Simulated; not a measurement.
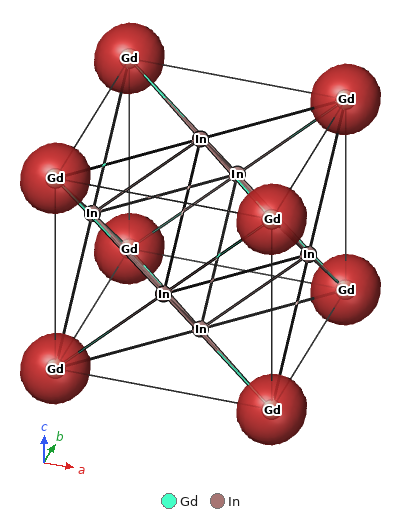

*GdIn₃. Isosurface of the magnetisation density (up minus down) at −1 e/Å³ (red), seen at an oblique angle. Sticks mark near contacts.*

Space group Pm-3m; a structure from a database of computed crystals, not necessarily the ambient phase; spin-polarised.

Computed with an electronic-structure code, DFT, PBE, PAW with the program's default frozen-core files, scalar-relativistic.

In a PAW calculation such maps are meaningful between the atoms, not at the nuclei.

```
Gd In
1.0
     4.63934    0.00000    0.00000
     0.00000    4.63934    0.00000
     0.00000    0.00000    4.63934
Gd In
1 3
Direct
  0.00000 0.00000 0.00000
  0.50000 0.00000 0.50000
  0.00000 0.50000 0.50000
  0.50000 0.50000 0.00000
```

Question: Which atoms carry the moments, and with what signs?

Answer: The spin density sits on Gd: −7.0 μB in one cell of 4 atoms: parallel moments, as they must be, since the calculation's own cell holds one magnetic site. The cell of the calculation (4 atoms) carries 7.0 μB of net spin moment.

Timing: the run behind this (4 atoms in its input) took 2.4 s of wall time on 2 threads of AMD EPYC 9R45 (Zen 5), with a peak memory of 0.55 GiB. The command was `dft run input.yaml --threads 2 --pin off --max-ram 6144MiB --backend cpu --events-out ev --progress --plain --runs-dir out`. The host was shared, and the program was a development build.
